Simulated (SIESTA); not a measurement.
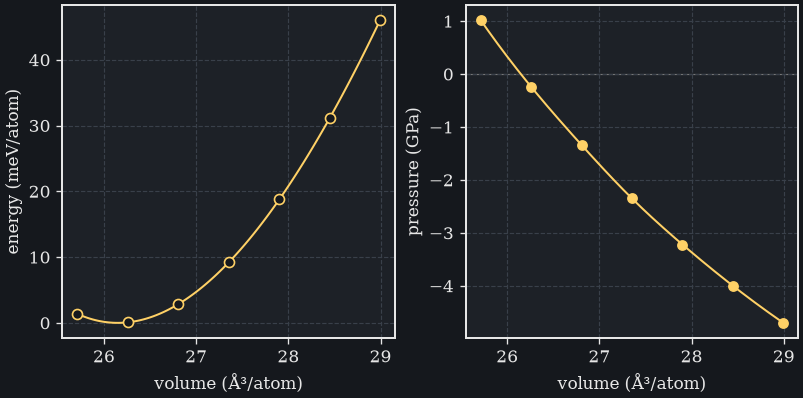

Calculation (SIESTA 5.4.2): DFT in numerical atomic orbitals with pseudopotentials, no spin polarisation; energies at scaled volumes of the given cell, shape and fractions fixed, counted from the fit's minimum, third-order Birch-Murnaghan fit. Level: LDA.

- k mesh: 10×10×10
- occupations: Fermi–Dirac
- smearing width: 0.05 eV
- potentials: PseudoDojo 0.4 standard, converted to PSML, two zetas on semicore shells
- program settings: basis DZP, mesh cutoff 500 Ry

Starting cell:
```xyz
1
Lattice="-2.0292 2.0292 1.6608 2.0292 -2.0292 1.6608 2.0292 2.0292 -1.6608" Properties=species:S:1:pos:R:3 pbc="T T T"
Sn    0.0000    0.0000    0.0000
```

**Figure.** Energy and pressure against volume for Sn, space group I4/mmm (No. 139).

A third-order Birch–Murnaghan fit gives V0 = 26.15 Å³/atom, B0 = 57.9 GPa and B′ = 4.7. The energy is 1.36 meV/atom at volume 25.71 Å³/atom and 46.03 meV/atom at 28.99 Å³/atom; the lowest computed point is at volume 26.26 Å³/atom (0.09 meV/atom), and no other minimum shows. The pressure falls from 1.02 GPa at volume 25.71 Å³/atom to −4.70 GPa at 28.99 Å³/atom, and changes sign near 26.16 Å³/atom.

Caveats: mulliken charges mean little with such far-reaching orbitals; the atomic fractions, and in a volume scan the shape, are frozen while scaling, which makes layered, chain and framework solids too stiff.

A run of the LDA equation of state behind this took 3.3 min of wall time on one thread of Arm Neoverse V1. The host was shared with other jobs.
